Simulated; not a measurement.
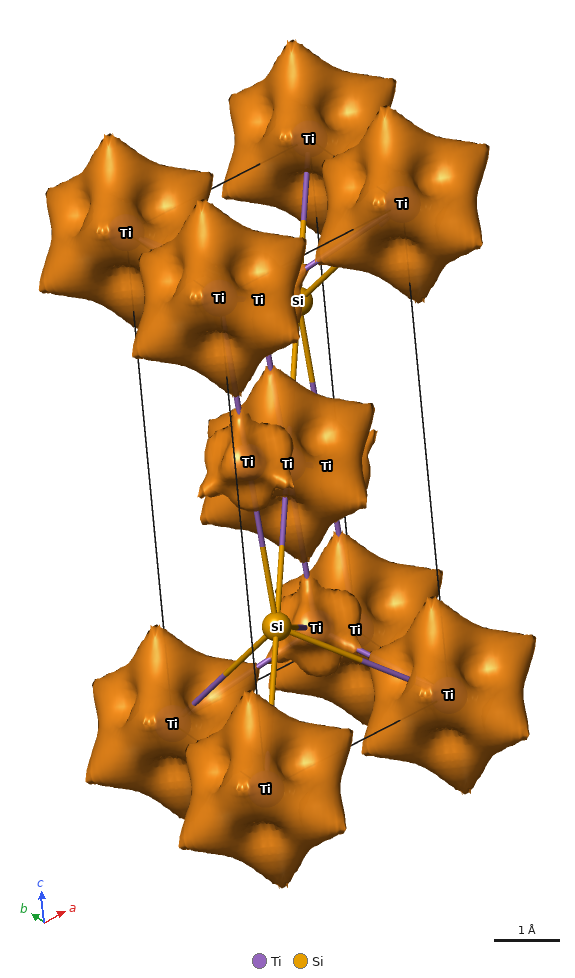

*Ti₃Si. Isosurfaces of the spin density at +0.04 (orange) and −0.04 e/Å³ (purple), seen slightly off an axis. Sticks mark near contacts.*

Space group Fm-3m; a cell that goes back to a database of computed crystals (as listed there, or changed since), not necessarily the ambient phase; spin-polarised.

Theory: DFT PBEsol, scalar-relativistic, plane waves, PAW.

In a PAW calculation such maps are meaningful between the atoms, not at the nuclei.

```
Ti Si
1.0
     0.00000   -3.10797   -3.10797
    -3.10797    0.00000   -3.10797
     3.10797    3.10797   -6.21595
Ti Si
6 2
Cartesian
  1.5540 1.5540 -7.7699
  -1.5540 -1.5540 -7.7699
  1.5540 1.5540 -4.6620
  -1.5540 -1.5540 -4.6620
  0.0000 0.0000 0.0000
  0.0000 0.0000 -6.2159
  0.0000 0.0000 -9.3239
  0.0000 0.0000 -3.1080
```

**Which atoms carry the moments, and with what signs?**

The largest spin moments sit on Ti: +0.7 μB (×2) in one cell of 8 atoms, with smaller moments on other sites: Ti (up to +0.16 μB): parallel moments (a ferromagnetic arrangement) in this solution. The cell of the calculation (8 atoms) carries 2.6 μB of net spin moment. Only one sign reaches the isovalue.

Time and hardware: the PBEsol single point behind this (8 atoms in its input) took 3.6 min of wall time on 2 threads of AMD EPYC 7R43 (Zen 3), with a peak memory of 2.8 GiB. The command was `dft run input.yaml --threads 2 --pin off --max-ram 5120MiB --backend cpu --events-out ev --progress --plain --runs-dir out`. The host was shared, so the time is rough. The program was a development build.
